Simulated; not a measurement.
**Energy of Al along a strain of the cell**

System: Al (I4/mmm, 1 atom in the cell).
Method: DFT PBEsol, scalar-relativistic, plane waves, PAW, no spin polarisation.

The 5 runs differ only in the geometry, by a strain of the cell at fixed fractional positions. Against run 3, the strain is εxx = η and εyy = η. The structure derives from an entry of the Crystallography Open Database.

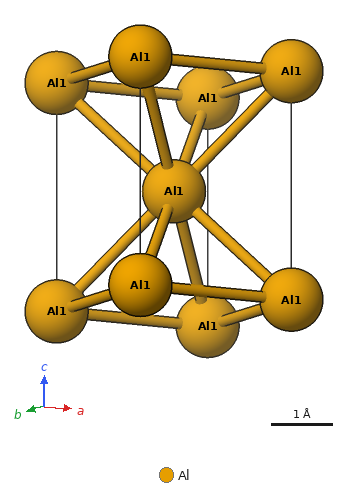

Figure 1. The structure of run 3 (ball-and-stick view of the cell 2 times as large as that of the calculation, set on its symmetry axes, seen at an oblique angle; atoms are numbered from 1 in the order of the input). An atom can appear more than once, as a periodic image.

## Input of run 3
```yaml
crystal:
  lattice:
    - [0.0, 2.02398, 1.922781]
    - [2.02398, 0.0, 1.922781]
    - [2.02398, 2.02398, 0.0]
  atoms:
    - { symbol: Al, position: [0.0, 0.0, 0.0] }
basis:
  ecutwfc: 420
kpoints:
  mp_grid: { grid: [20, 20, 20] }
hamiltonian:
  xc: pbesol
scf:
  occupations: { method: gaussian, width: 0.15 }
output:
  forces: true
  stress: true
  eigenvalues: true
```

Command:
```bash
dft run input.yaml --threads 1 --pin off --max-ram 2560MiB --backend cpu --events-out ev --progress --plain --runs-dir out
```

Lattice vectors (Å) and fractional positions of run 3:
```
   0.000000    2.023980    1.922781
   2.023980    0.000000    1.922781
   2.023980    2.023980    0.000000
Al  0.000000  0.000000  0.000000
```

Run 4 differs from it as follows:
```diff
-    - [0.0, 2.02398, 1.922781]
-    - [2.02398, 0.0, 1.922781]
-    - [2.02398, 2.02398, 0.0]
+    - [0.0, 2.0745795, 1.922781]
+    - [2.0745795, 0.0, 1.922781]
+    - [2.0745795, 2.0745795, 0.0]
```

## Results, with one run withheld

```csv
run,strain parameter η (%),"free energy per atom, from the lowest run given (meV)",pressure (GPa)
1,−5.0000,69.44,14.14
2,−2.5000,20.04,7.57
3,0.0000,0.00,2.53
4,2.5000,?,?
5,5.0000,24.33,−4.44
```

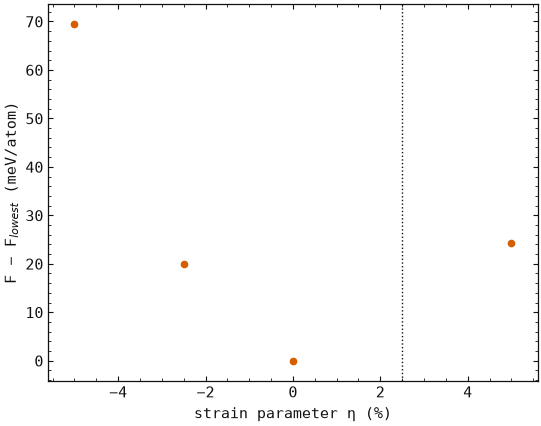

Figure 2. Free energy per atom of the runs given; the dotted line marks run 4.

Estimate the energy of run 4 from the others.

A quadratic polynomial in the coordinate, fitted to the 4 runs given, misses them by at most 1.72 meV per atom. With x = η + 0.6250, it reads F = 2.2239 − 6.823 x + 1.9184 x² (meV per atom). At run 4 it gives −0.36 meV per atom, and the run itself gives 3.59. The fit has its minimum at η = 1.1533 %.

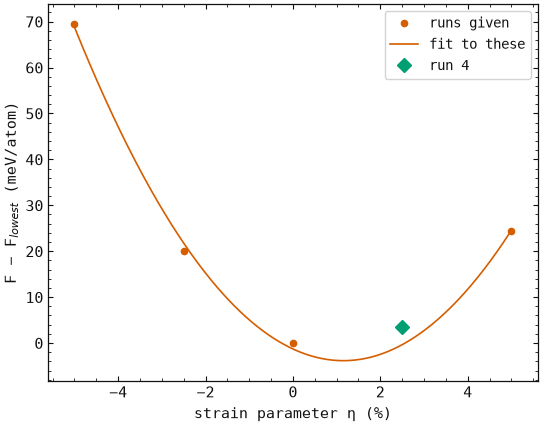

Figure 3. The fit and the withheld run.

## Output, shortened to warnings, some set-up lines, iterations and results (run 4)
```
Basis set: ecut = 420 eV, 323 PW (Γ), exchange–correlation on 40×40×40 points (8 copies of the dense FFT grid, shifted against one another)
Symmetry: 16 space group operations
k-points: 641 of 8000
Initial density: superposition of atomic densities (neutral atoms: chi_scale 0, normalization atom), corrected by the library's trained network
[...]
SCF iter   1: F=—  HF=-524.539516 eV  |F-HF|=—  |Δ(HF+E_count)|=         —  Δρ=5.90e-4  dr2=1.86e-5  ethr=1.77e-3  ⟨swp⟩=4.7  Hψ=32256  notcnv=0
SCF iter   2: F=—  HF=-524.539541 eV  |F-HF|=—  |Δ(HF+E_count)|=   2.54e-5  Δρ=2.97e-4  dr2=4.54e-6  ethr=6.20e-7  ⟨swp⟩=2.0  Hψ=9798  notcnv=0
SCF iter   3: F=-524.539547 eV  HF=-524.539547 eV  |F-HF|=9.59e-9  |Δ(HF+E_count)|=   6.32e-6  Δρ=1.21e-5  dr2=2.56e-8  ethr=1.51e-7  ⟨swp⟩=1.1  Hψ=3648  notcnv=0
SCF iter   4: F=-524.539547 eV  HF=-524.539547 eV  |F-HF|=1.57e-9  |Δ(HF+E_count)|=   5.59e-9  Δρ=4.63e-6  dr2=3.81e-9  ethr=8.54e-10  ⟨swp⟩=1.4  Hψ=3896  notcnv=0
SCF iter   5: F=-524.539547 eV  HF=-524.539547 eV  |F-HF|=1.67e-11  |Δ(HF+E_count)|=   1.42e-9  Δρ=4.63e-7  dr2=4.10e-11  ethr=1.27e-10  ⟨swp⟩=1.2  Hψ=3688  notcnv=0
SCF iter   6: F=-524.539547 eV  HF=-524.539547 eV  |F-HF|=5.68e-13  |Δ(HF+E_count)|=  1.78e-11  Δρ=5.78e-8  dr2=6.19e-13  ethr=1.37e-12  ⟨swp⟩=2.0  Hψ=13025  notcnv=0
SCF 1 converged in 6 iterations: F = -524.539547 eV  dr2 = 6.19e-13
SCF converged after 6 iterations
Free energy (F): -524.539547 eV
Harris-Foulkes:  -524.539547 eV  (|F-HF|=5.68e-13)
Internal energy: -524.534983 eV  (E = F + TS)
E sigma→0 (E₀):  -524.537265 eV
Entropy (-TS):   -0.004564 eV (-4.564 meV/atom)
Fermi energy:    7.848355 eV
--- Per-component energies (eV) ---
  E_band       = 10.329159
  E_kinetic    = 22.770892
  E_local      = 9.703916  (includes V_loc(G=0)·N_el)
  E_nonlocal   = 10.384240
  E_hartree    = 0.099142
  E_xc         = -39.373380
  E_vxc        = -29.118733  (∫ρ·V_xc dr)
  E_paw        = -454.703114  (= ΣΔE_a)
  E_vpaw       = -3.609438  (= ΣTr[D̂ρ^β])
  E_aug_tail   = -0.000002  (compensation charges beyond the density's cutoff)
  E_ewald      = -73.435816
  E_core_change = 0.019139  (= ΣΔE_core)
  E_smearing   = -0.004564  (= −TS)
  E_closure    = 0.000000  (closes the sum)
  Σ components = -524.539547   (vs F -524.539547, Δ=0.00e0)
--- Forces (eV/Å), atoms counted from 1 ---
  atom   1  Al    -0.00000000     0.00000000     0.00000000
  max |Σ_I F_I| component: 3.08e-33 eV/Å
--- Stress (GPa, compression-positive) ---
       -2.561898       0.000000       0.000000
        0.000000      -2.561898       0.000000
        0.000000       0.000000       0.835283
  P = ⅓ Tr σ = -1.4295 GPa (-14.295 kbar)
```

Cost: 5 timed runs behind this (PBEsol single point) took 0.56 to 1.4 s of wall time each (median 1.4 s), on one thread of AMD EPYC 9R45 (Zen 5). The hosts were shared, so the times are rough. The program was a development build.
